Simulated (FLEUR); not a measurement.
**Energy of Ti along an even scaling of the cell**

System: Ti (Fm-3m, 1 atom in the cell).
Method: Kohn-Sham DFT of a periodic cell, SCAN, all-electron, no spin polarisation (FLEUR MaX-R8.1 (later development tree)).

The 5 runs differ only in the geometry, by an even scaling of the cell at fixed fractional positions. The structure derives from an entry of the Crystallography Open Database.

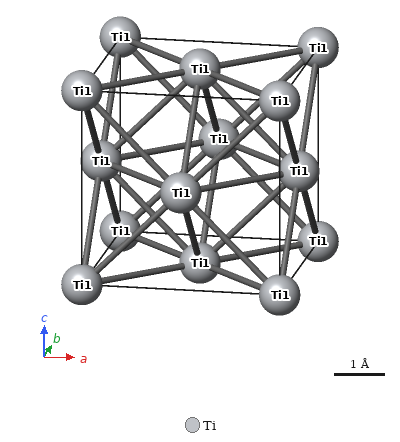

Figure 1. The structure of run 3 (ball-and-stick view of the cell 4 times as large as that of the calculation, set on its symmetry axes, seen slightly off an axis; atoms are numbered from 1 in the order of the input).

**Input of run 3**
```
<?xml version="1.0" encoding="UTF-8" standalone="no"?>
<fleurInput fleurInputVersion="0.39">
   <comment>
      Ti                                                                                                  
   </comment>
   <calculationSetup>
      <cutoffs Kmax="4.1" Gmax="12.7" GmaxXC="12.7" numbands="0"/>
      <scfLoop itmax="80" minDistance="0.0001" maxIterBroyd="30" imix="Anderson" alpha="0.05" precondParam="0.0" spinf="2.0" sdNocoIR="T"/>
      <coreElectrons ctail="F" frcor="F" kcrel="0" coretail_lmax="0"/>
      <xcFunctional name="LibXC" relativisticCorrections="F">
         <LibXCName exchange="mgga_x_scan" correlation="mgga_c_scan"/>
         <AuxGGA exchange="117" correlation="130"/>
      </xcFunctional>
      <magnetism jspins="1"/>
      <soc l_soc="F" theta="0.0" phi="0.0" spav="F"/>
      <expertModes spex="0" secvar="F"/>
      <geometryOptimization l_f="F" forcealpha="1.0" forcemix="BFGS" epsdisp="0.00001" epsforce="0.00001"/>
      <ldaU l_linMix="F" mixParam="0.05" spinf="1.0"/>
   </calculationSetup>
   <cell>
      <bzIntegration valenceElectrons="12.0" mode="hist" fermiSmearingEnergy="0.00183747">
         <kPointListSelection listName="default-1"/>
         <!-- k-points included here -->
         <xi:include xmlns:xi="http://www.w3.org/2001/XInclude" href="kpts.xml"> </xi:include>
      </bzIntegration>
      <!-- symmetry operations included here -->
      <xi:include xmlns:xi="http://www.w3.org/2001/XInclude" href="sym.xml"> </xi:include>
      <bulkLattice scale="1.0000000000">
         <bravaisMatrix>
            <row-1>    0.0000000000000000     3.8361440329379994     3.8361440329379994</row-1>
            <row-2>    3.8361440329379994     0.0000000000000000     3.8361440329379994</row-2>
            <row-3>    3.8361440329379994     3.8361440329379994     0.0000000000000000</row-3>
         </bravaisMatrix>
      </bulkLattice>
   </cell>
   <atomSpecies>
      <species name="Titanium (Ti)" element="Ti" atomicNumber="22">
         <mtSphere radius="2.46" gridPoints="829" logIncrement="0.015"/>
         <atomicCutoffs lmax="10" lnonsphr="10"/>
         <electronConfig flipSpins="F">
            <coreConfig>(1s1/2) (2s1/2) (2p1/2) (2p3/2)</coreConfig>
            <valenceConfig>(3s1/2) (3p1/2) (3p3/2) (4s1/2) (3d3/2) (3d5/2)</valenceConfig>
            <stateOccupation state="(3d3/2)" spinUp="0.400000" spinDown="0.400000"/>
            <stateOccupation state="(3d5/2)" spinUp="0.600000" spinDown="0.600000"/>
         </electronConfig>
         <energyParameters s="4" p="4" d="3" f="4"/>
         <lo type="SCLO" l="0" n="3" eDeriv="0"/>
         <lo type="SCLO" l="1" n="3" eDeriv="0"/>
         <lo type="SCLO" l="1" n="3" eDeriv="1"/>
         <lo type="SCLO" l="2" n="3" eDeriv="2"/>
         <lo type="SCLO" l="3" n="4" eDeriv="2"/>
      </species>
   </atomSpecies>
   <atomGroups>
      <atomGroup species="Titanium (Ti)">
         <relPos label="                   1">.0000000000 .0000000000 .0000000000</relPos>
         <force calculate="T" relaxXYZ="TTT"/>
      </atomGroup>
   </atomGroups>
   <output dos="F" band="F" slice="F">
      <checks vchk="F" cdinf="F"/>
      <bandDOS minEnergy="-.5*Htr" maxEnergy="0.5*Htr" sigma="0.015" storeEVData="T"/>
      <vacuumDOS vacdos="F" integ="F" star="F" nstars="0" locx1="0.0" locy1="0.0" locx2="0.0" locy2="0.0" nstm="0" tworkf="0.0"/>
      <unfoldingBand unfoldBand="F" supercellX="1" supercellY="1" supercellZ="1"/>
      <plotting iplot="0" polar="F">
         <plot TwoD="T" vec1="  1.0  0.0  0.0" vec2="  0.0  1.0  0.0" vec3="  0.0  0.0  1.0" zero="  0.0  0.0  0.0" file="plot"/>
      </plotting>
      <chargeDensitySlicing numkpt="0" minEigenval="0.0" maxEigenval="0.0" nnne="0" pallst="F"/>
      <specialOutput eonly="F"/>
      <moessbauerParams electricFieldGradient="T" isomerShift="T" coreHyperfine="T" valenceHyperfine="T"/>
      <magneticCircularDichroism mcd="F" energyLo="-10.0" energyUp="0.0"/>
   </output>
  <!-- We include the file relax.xml here to enable relaxations (see documentation) -->
  <xi:include xmlns:xi="http://www.w3.org/2001/XInclude" href="relax.xml"> <xi:fallback/> </xi:include>
</fleurInput>
```

Command:
```bash
inpgen -f crystal.txt -profile fastHighL; fleur_MPI
```

Run 2 has the same physical settings and fractional positions; its lattice vectors (Å) are:
```
   0.000000    2.002564    2.002564
   2.002564    0.000000    2.002564
   2.002564    2.002564    0.000000
```

**Results, with one run withheld**

| run | volume per atom (Å³) | free energy per atom, from the lowest run given (meV) |
| --- | --- | --- |
| 1 | 15.727 | 47.88 |
| 2 | 16.062 | ? |
| 3 | 16.731 | 2.89 |
| 4 | 17.400 | 0.00 |
| 5 | 17.735 | 4.92 |

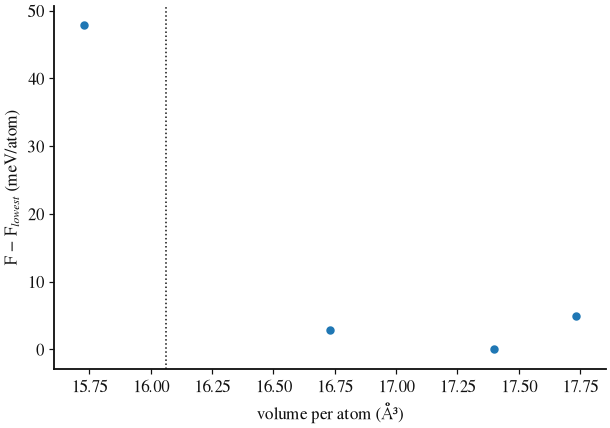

Figure 2. Free energy per atom of the runs given; the dotted line marks run 2.

Fit the runs given and predict run 2.

A quadratic polynomial in V^(−2/3) (the Birch–Murnaghan form), fitted to the 4 runs given, misses them by at most 0.11 meV per atom. With x = V^(−2/3) − 0.15204 Å⁻², it reads F = 0.76213 + 2140.4 x + 5.9741e+05 x² (meV per atom). At run 2 it gives 26.76 meV per atom, and the run itself gives 27.09. The fit has its minimum at 17.171 Å³ per atom, where V d²F/dV² gives 112 GPa: the bulk modulus at this level, since symmetry fixes the shape and the positions.

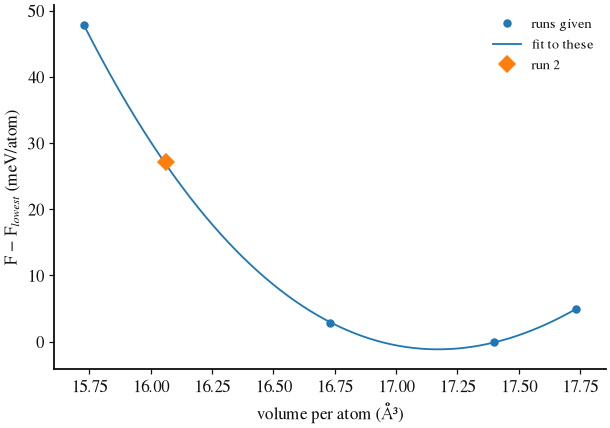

Figure 3. The fit and the withheld run.

**End of the output (run 2)**
```
[...]
The functional 'Perdew, Burke & Ernzerhof' is a correlation functional, it belongs to the 'GGA' family and is defined in the reference(s):
[1] J. P. Perdew, K. Burke, and M. Ernzerhof.,  Phys. Rev. Lett. 77, 3865 (1996)
[2] J. P. Perdew, K. Burke, and M. Ernzerhof.,  Phys. Rev. Lett. 78, 1396 (1997)
 Using same functional for VXC and EXC

 Iteration:    10   Distance:       0.00322707 me/bohr^3
The functional 'Hammer, Hansen, and Norskov' is an exchange functional, it belongs to the 'GGA' family and is defined in the reference(s):
[1] B. Hammer, L. B. Hansen, and J. K. Nørskov.,  Phys. Rev. B 59, 7413 (1999)
The functional 'Perdew, Burke & Ernzerhof' is a correlation functional, it belongs to the 'GGA' family and is defined in the reference(s):
[1] J. P. Perdew, K. Burke, and M. Ernzerhof.,  Phys. Rev. Lett. 77, 3865 (1996)
[2] J. P. Perdew, K. Burke, and M. Ernzerhof.,  Phys. Rev. Lett. 78, 1396 (1997)
 Using same functional for VXC and EXC

 Iteration:    11   Distance:       0.00040745 me/bohr^3
The functional 'Hammer, Hansen, and Norskov' is an exchange functional, it belongs to the 'GGA' family and is defined in the reference(s):
[1] B. Hammer, L. B. Hansen, and J. K. Nørskov.,  Phys. Rev. B 59, 7413 (1999)
The functional 'Perdew, Burke & Ernzerhof' is a correlation functional, it belongs to the 'GGA' family and is defined in the reference(s):
[1] J. P. Perdew, K. Burke, and M. Ernzerhof.,  Phys. Rev. Lett. 77, 3865 (1996)
[2] J. P. Perdew, K. Burke, and M. Ernzerhof.,  Phys. Rev. Lett. 78, 1396 (1997)
 Using same functional for VXC and EXC

 Iteration:    12   Distance:       0.00042013 me/bohr^3
The functional 'Hammer, Hansen, and Norskov' is an exchange functional, it belongs to the 'GGA' family and is defined in the reference(s):
[1] B. Hammer, L. B. Hansen, and J. K. Nørskov.,  Phys. Rev. B 59, 7413 (1999)
The functional 'Perdew, Burke & Ernzerhof' is a correlation functional, it belongs to the 'GGA' family and is defined in the reference(s):
[1] J. P. Perdew, K. Burke, and M. Ernzerhof.,  Phys. Rev. Lett. 77, 3865 (1996)
[2] J. P. Perdew, K. Burke, and M. Ernzerhof.,  Phys. Rev. Lett. 78, 1396 (1997)
 Using same functional for VXC and EXC

 Iteration:    13   Distance:       0.00005879 me/bohr^3

 ********************************************************************
 Run finished successfully
 Stop message:
   all done
 ********************************************************************
```

Time and hardware: 5 timed runs behind this (SCAN equation of state) took 12 to 14 s of wall time each (median 12 s), on one thread of Arm Neoverse V2. The hosts were shared with other jobs.
